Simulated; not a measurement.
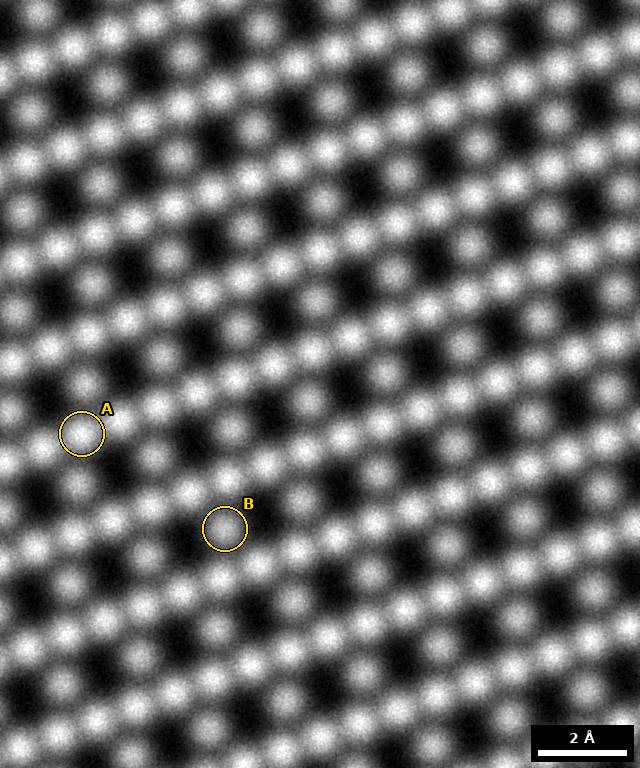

HAADF-like image of Fe3O4 (Fd-3m, No. 227) along [210]. Simulation: incoherent imaging, intensity Z^1.7 per atom, probe width 0.68 Å, thin sample. The display is stretched by a gamma of 0.8; percentages refer to the linear signal. Shot noise was added. Atomic positions: the geometry given to an electronic-structure calculation, possibly off equilibrium.

```
CELL_PARAMETERS angstrom
8.39690 0.00000 0.00000
0.00000 8.39690 0.00000
0.00000 0.00000 8.39690
ATOMIC_POSITIONS crystal
Fe 0.25000 0.25000 0.25000
Fe 0.50000 0.00000 0.50000
Fe 0.12500 0.62500 0.12500
Fe 0.12500 0.87500 0.37500
Fe 0.37500 0.87500 0.12500
Fe 0.37500 0.62500 0.37500
O 0.37968 0.37968 0.37968
O 0.87032 0.12968 0.12968
O 0.12032 0.12032 0.37968
O 0.12968 0.87032 0.12968
O 0.37968 0.12032 0.12032
O 0.37032 0.87032 0.37032
O 0.12032 0.37968 0.12032
O 0.62968 0.12968 0.37032
Fe 0.25000 0.75000 0.75000
Fe 0.50000 0.50000 0.00000
Fe 0.12500 0.12500 0.62500
Fe 0.12500 0.37500 0.87500
Fe 0.37500 0.37500 0.62500
Fe 0.37500 0.12500 0.87500
O 0.37968 0.87968 0.87968
O 0.87032 0.62968 0.62968
O 0.12032 0.62032 0.87968
O 0.12968 0.37032 0.62968
O 0.37968 0.62032 0.62032
O 0.37032 0.37032 0.87032
O 0.12032 0.87968 0.62032
O 0.62968 0.62968 0.87032
Fe 0.75000 0.25000 0.75000
Fe 0.00000 0.00000 0.00000
Fe 0.62500 0.62500 0.62500
Fe 0.62500 0.87500 0.87500
Fe 0.87500 0.87500 0.62500
Fe 0.87500 0.62500 0.87500
O 0.87968 0.37968 0.87968
O 0.37032 0.12968 0.62968
O 0.62032 0.12032 0.87968
O 0.62968 0.87032 0.62968
O 0.87968 0.12032 0.62032
O 0.87032 0.87032 0.87032
O 0.62032 0.37968 0.62032
O 0.12968 0.12968 0.87032
Fe 0.75000 0.75000 0.25000
Fe 0.00000 0.50000 0.50000
Fe 0.62500 0.12500 0.12500
Fe 0.62500 0.37500 0.37500
Fe 0.87500 0.37500 0.12500
Fe 0.87500 0.12500 0.37500
O 0.87968 0.87968 0.37968
O 0.37032 0.62968 0.12968
O 0.62032 0.62032 0.37968
O 0.62968 0.37032 0.12968
O 0.87968 0.62032 0.12032
O 0.87032 0.37032 0.37032
O 0.62032 0.87968 0.12032
O 0.12968 0.62968 0.37032
```

Question: What lies under each ring?

Answer: A: Fe + 2 O (1 Fe and 2 O per 18.78 Å along the beam; the brightest kind). B: Fe (1 Fe per 18.78 Å along the beam; about 80 % of the brightest peak). Brightness is counted from the darkest point of the image.

The run behind this (14 atoms in its input) took 2.8 s of wall time on 2 threads of Intel Xeon 6975P-C (Granite Rapids). The command was `dft run input.yaml --threads 2 --pin off --max-ram 5120MiB --backend cpu --events-out ev --progress --plain --runs-dir out`. The host was shared, so the time is rough. The program was a development build.
